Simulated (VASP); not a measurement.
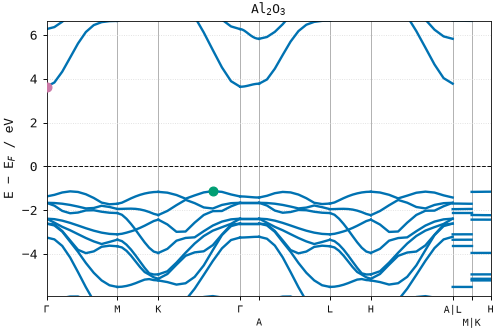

Write a caption that states what the plot shows.

Band structure of Al$_{2}$O$_{3}$, space group P-6m2, 5 atoms in the cell (a = 2.884 Å, c = 9.337 Å (hexagonal axes)). Computed with VASP 6.6.1: PBE, VASP PAW PBE potentials, release 64 (Al, O), no spin polarisation, no spin-orbit coupling, 8×8×3 k mesh, 900 eV cutoff. Energies are counted from the Fermi level.

The bands leave a gap. The gap along this path is 4.77 eV and indirect, from the valence-band top between K and Γ to the conduction-band bottom at Γ; the smallest direct gap is 5.01 eV, at Γ. At H the top valence band lies only 0.03 eV lower. The direct gaps are 5.20 eV at A and 5.01 eV at Γ.

LDA, GGA and most meta-GGA functionals understate gaps. The usual form of Al2O3 is corundum.

Run time: the PBE band structure behind this (5 atoms in its input) took 68 s of wall time on one MPI rank of Intel Xeon 6975P-C (Granite Rapids). The command was `mpirun -np 1 vasp_std > vasp.out`. The host was shared with other jobs, which can slow a run.
